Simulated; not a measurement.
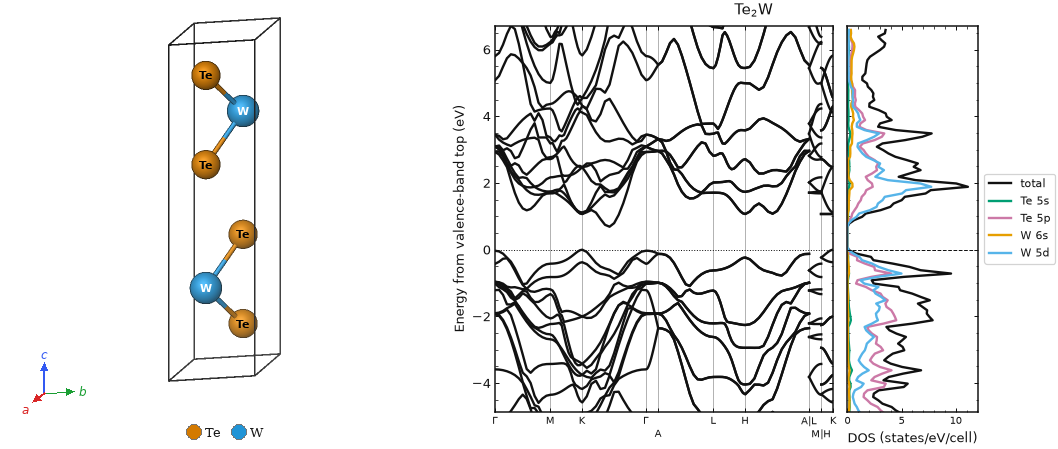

Band structure and density of states, beside the structure. Energies are counted from the top of the valence band. The partial curves are projected on Löwdin-orthogonalised atomic shells.

The material is Te$_{2}$W, space group P6_3/mmc (No. 194), 6 atoms in the cell.

Computed with an electronic-structure code: DFT PBE+D3(BJ), scalar-relativistic, plane waves, PAW, no spin polarisation, 12×12×2 k mesh.

**What does the band structure say about the gap?**

The material is gapped. The gap along this path is 0.69 eV and indirect, from the valence-band top at K to the conduction-band bottom between K and Γ; the smallest direct gap is 1.07 eV, at K.

**How much do the top valence band and the lowest conduction band disperse along the path?**

The top valence band spans 1.1 eV and the lowest conduction band 2.3 eV.

**What are the direct gaps at K, M and Γ?**

The direct gaps are 1.07 eV at K, 2.11 eV at M and 2.96 eV at Γ.

**How many bands meet at the valence-band top?**

The top valence level at K is a single band, not degenerate (spin aside).

Spin-orbit coupling is left out, which matters for W and Te.

Timing: the PBE+D3(BJ) single point behind this (6 atoms in its input) took 1.7 min (wall time) on one thread of Arm Neoverse V2, with a peak memory of 0.82 GiB. Launch command: `dft run input.yaml --threads 1 --pin off --max-ram 2560MiB --backend cpu --events-out ev --progress --plain --runs-dir out`. The host was shared, so the time is rough. The program was a development build.
